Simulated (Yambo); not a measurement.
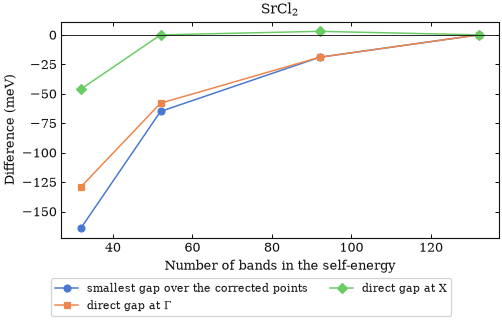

G0W0 gaps of fluorite-type SrCl$_{2}$, space group Fm-3m, 3 atoms in the primitive cell (cubic a = 6.977 Å) as the number of bands in the self-energy is raised, all else fixed. The plot shows differences from the last run. Method: LDA, PseudoDojo 0.4.1 SR LDA standard, no spin polarisation, no spin-orbit coupling, 4×4×4 k mesh, 925 eV cutoff, fixed occupations (Yambo 5.3.0); in the last run, G0W0 with frequency dependence of W plasmon pole, bands in the response 132, bands in the self-energy 132, cutoff of the response matrix 5 Ry and cutoff of exchange and Vxc 68 Ry.

Which number of bands in the self-energy is enough for 10 meV?

The smallest gap over the corrected points starts −164 meV from the last run and still moves by 19 meV in the last step, from 92 to 132. The direct gap at Γ starts −129 meV from the last run and still moves by 19 meV in the last step, from 92 to 132. The direct gap at X starts −46 meV from the last run and stays within 10 meV of it from 52 on. This holds at the response cutoff of these runs; a larger one needs more bands.

| number of bands in the self-energy | smallest gap over the corrected points (eV) | direct gap at Γ (eV) | direct gap at X (eV) |
| --- | --- | --- | --- |
| 32 | 7.304 | 7.725 | 7.967 |
| 52 | 7.403 | 7.796 | 8.013 |
| 92 | 7.449 | 7.835 | 8.016 |
| 132 | 7.468 | 7.854 | 8.013 |

The settings that aren't varied aren't converged either.

Cost: 4 timed runs behind this (inputs of 3 atoms) took 22 to 60 s of wall time each, on one thread of Intel Xeon Platinum 8259CL (Skylake/Cascade Lake). The hosts were shared with other jobs, which can slow a run. The ground-state runs before Yambo's aren't counted.
